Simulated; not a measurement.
A series of calculations on BiBrO

Part 1: Relaxation

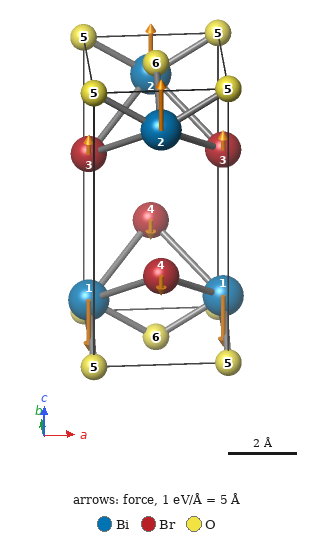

Starting geometry of crystalline BiBrO (set up in P4/nmm) with the computed forces as orange arrows. A ball-and-stick model of the cell of the calculation, seen from a free direction.

Case: volume × 1.06, shape and atoms relaxed.

The calculation used DFT r2SCAN, scalar-relativistic, plane waves, PAW. (plane-wave cutoff 500 eV; k-point mesh 6 × 6 × 4; occupations gaussian; smearing width 0.02 eV; no spin polarisation; cell relaxed at fixed volume; force threshold 0.01 eV/Å; at most 30 steps)

> Is this structure relaxed? If not, where do the atoms go?

It isn't relaxed: the largest force vector, on Bi atoms, is 0.33 eV/Å. The final displacements follow the starting forces only in part (cosine between the two patterns 0.73). The energy falls by 26.7 meV per cell of the calculation in 3 accepted moves (4 points after the start). The largest force component goes from 0.33 to 0.0083 eV/Å. The pressure goes from −2.62 to −0.58 GPa. The SCF was repeated once at an unchanged geometry on a basis and grid sized afresh for the cell, which shifted the energy by less than 0.05 meV per cell of the calculation at most. The largest moves relative to the cell, 0.074 Å, are those of Br3 and Br4. Br4 goes along −c. Largest moves by element: Br 0.074 Å, Bi 0.036 Å. O stays in place. The drawn cell changes at constant volume: a = b 3.966 → 3.929 Å (−0.9 %), c 8.855 → 9.023 Å (+1.9 %). Among the contacts that change: Bi1–Br4 3.234 → 3.207 Å, Bi1–O5 2.349 → 2.327 Å. The space group stays P4/nmm (No. 129).

Part 2: Relaxation

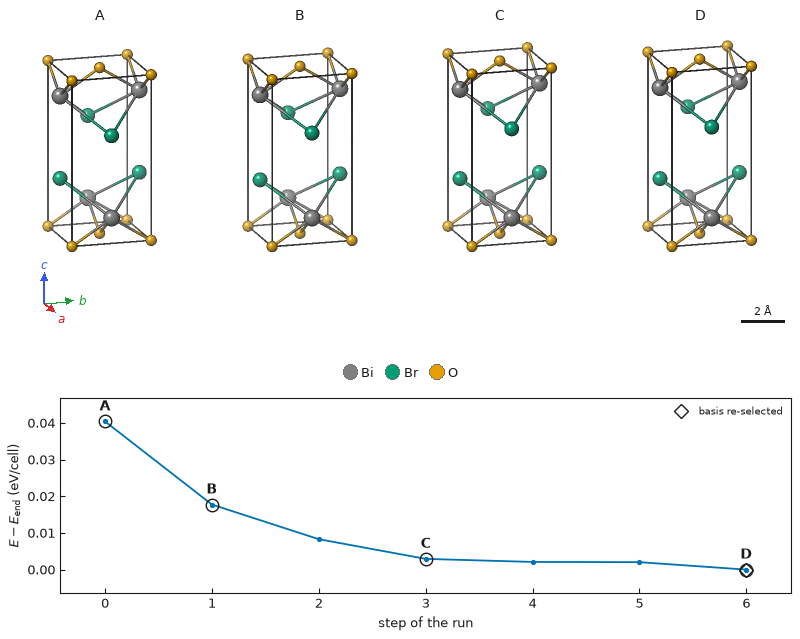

Frames of a relaxation of a crystal of BiBrO (set up in P4/nmm), marked on the history of the run. Style: ball-and-stick. Shown: the cell of the calculation, slightly off an axis.

The calculation used DFT r2SCAN, scalar-relativistic, plane waves, PAW.

Input file:
```yaml
crystal:
  lattice:
    - [3.92, 0.0, 0.0]
    - [0.0, 3.92, 0.0]
    - [0.0, 0.0, 8.11]
  atoms:
    - { symbol: Bi, position: [0.0, 0.5, 0.153] }
    - { symbol: Bi, position: [0.5, 0.0, 0.847] }
    - { symbol: Br, position: [0.0, 0.5, 0.65] }
    - { symbol: Br, position: [0.5, 0.0, 0.35] }
    - { symbol: O, position: [0.0, 0.0, 0.0] }
    - { symbol: O, position: [0.5, 0.5, 0.0] }
basis:
  ecutwfc: 500
kpoints:
  mp_grid: { grid: [6, 6, 4] }
hamiltonian:
  xc: r2scan
scf:
  occupations: { method: gaussian, width: 0.02 }
output:
  forces: true
  stress: true
  eigenvalues: true
  write_density: true
  write_potential: true
  elf: true
  volumetric_format: npy
relax:
  adjacent_minimum: "off"
  f_tol: 0.005
  max_steps: 80
  cell: { stress_tol: 0.05 }
```

Command:
```bash
dft run input.yaml --threads 1 --pin off --max-ram 2560MiB --backend cpu --events-out ev --progress --plain --runs-dir out
```

> What happens along the run?

The energy falls by 40.4 meV per cell of the calculation in 5 accepted moves (6 points after the start). Largest force component: 0.26 eV/Å at the start, 0.00072 eV/Å at the end. The pressure goes from 0.95 to 0.01 GPa. The SCF was repeated once at an unchanged geometry on a basis and grid sized afresh for the cell, which shifted the energy by 2.0 meV per cell of the calculation at most. The largest moves relative to the cell, 0.16 Å, are those of Br3 and Br4. Br3 goes along +c. By element the largest moves are Br 0.16 Å, Bi 0.06 Å. O stays in place. The volume changes by +5.4 %, with a = b 3.920 → 3.926 Å (+0.1 %), c 8.110 → 8.526 Å (+5.1 %). Near-neighbour distances that change, for instance: Bi1–O5 2.320 → 2.325 Å, Bi1–Br4 3.199 → 3.195 Å. The space group stays P4/nmm (No. 129). Energy changes below include the shifts from bases selected anew. From step 0 to 1: Br atoms move most (0.09 Å), volume +2.2 %, energy −22.7 meV per cell of the calculation. From step 1 to 3: Bi atoms move most (0.04 Å), volume +2.1 %, energy −14.8 meV per cell of the calculation. From step 3 to 6: Br atoms move most (0.03 Å), volume +1.0 %, energy −2.9 meV per cell of the calculation.

Part 3: A change

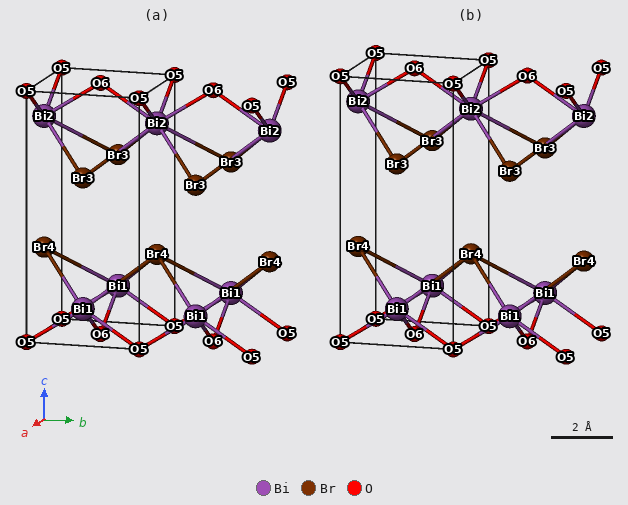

Left: solid BiBrO (set up in P4/nmm). Right: the same structure after one change, at the same scale. Style: ball-and-stick. Shown: the cell of the calculation, repeated 1 × 2 × 1 with one cell outlined, slightly off an axis.

Computed with an electronic-structure code, DFT r2SCAN, scalar-relativistic, plane waves, PAW. (plane-wave cutoff 500 eV; k-point mesh 6 × 6 × 4; occupations gaussian; smearing width 0.02 eV; no spin polarisation)

**Which change leads from the left to the right?**

The volume is changed by +6.0 %. The cell's shape and the atoms are relaxed at that volume.

**And its effect?**

Energy change: +2.7 meV per atom. Pressure: 0.0 GPa before, −0.6 GPa after. Cell: a = b 3.926 → 3.929 Å (+0.1 %), c 8.526 → 9.023 Å (+5.8 %). Volume +6.0 %. The largest moves relative to the cell, 0.14 Å, are those of Br3 and Br4. Br3 goes along +c. By element the largest moves are Br 0.14 Å, Bi 0.07 Å. O stays in place. Some distances before and after: Bi–Br 3.195 → 3.207 Å. The space group stays P4/nmm (No. 129).

Wall time of the runs with 6 atoms in the input: r2SCAN fixed-volume relaxation, 1.9 min; r2SCAN single point, 2.2 min; r2SCAN cell relaxation, 2.4 min. They ran on one thread of Intel Xeon Platinum 8488C (Sapphire Rapids). The times give a sense of scale, and aren't a controlled comparison. The hosts were shared, and the program was a development build.
